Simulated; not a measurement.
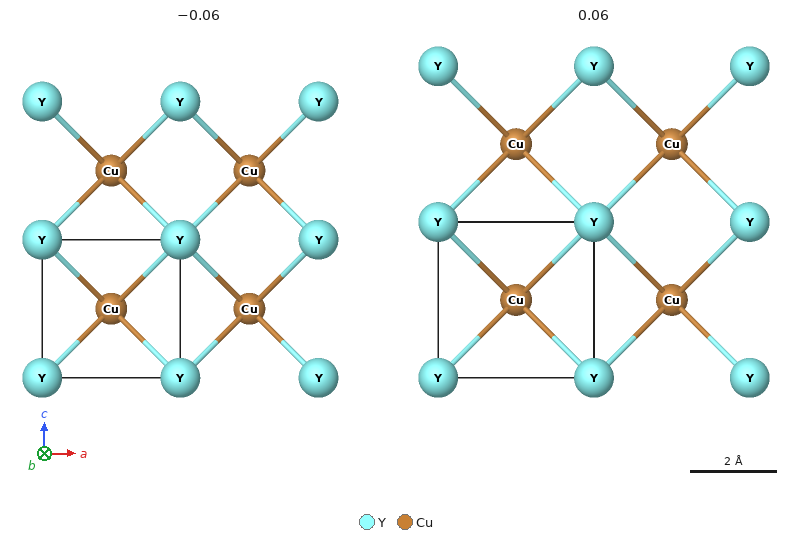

Crystalline YCu (set up in Pm-3m), under equal strain along all axes (cell held, atoms fixed by symmetry), with energies (extrapolated to zero smearing) counted from the relaxed crystal, which is the row at zero. The picture shows the first and the last member. Style: ball-and-stick. Shown: the cell of the calculation, repeated 2 × 1 × 2 with one cell outlined, along the b axis.

Computed with an electronic-structure code: DFT PBEsol, scalar-relativistic, plane waves, PAW. Set-up: plane-wave cutoff 420 eV; k-point mesh 12 × 12 × 12; occupations gaussian; smearing width 0.1 eV; no spin polarisation.

```csv
strain,energy (meV/atom),a (Å)
−0.06,191.78,3.219
−0.04,?,?
−0.02,18.62,3.356
0.0,0.00,3.424
0.02,16.60,3.493
0.04,62.57,3.561
0.06,132.93,3.630
```

**Estimate the missing row from the others, and compare with the calculation.**

A parabola through three neighbouring rows (−0.06, −0.02, 0.0) gives, with Lagrange weights, (0.3333)(191.78) + (1.0000)(18.62) + (−0.3333)(0.00) = 82.54 meV/atom. The calculation gives 79.68 meV/atom (a = 3.287 Å). The estimate is 2.86 meV/atom too high. From the first member to the last: Y–Y 3.219 → 3.630 Å, Cu–Y 2.788 → 3.144 Å.

The whole series:

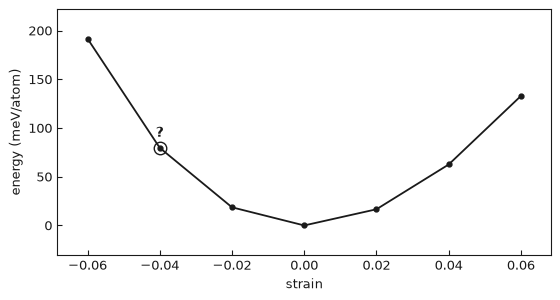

Timing: 7 of the runs behind this (PBEsol single point; inputs of 2 atoms) needed 1.4 to 2.7 s of wall time each (median 1.9 s), on one thread (processor not recorded). Launch command of the longest: `dft run input.yaml --threads 1 --pin off --max-ram 1331MiB --backend cpu --events-out ev --progress --plain --runs-dir out`. The program was a development build.
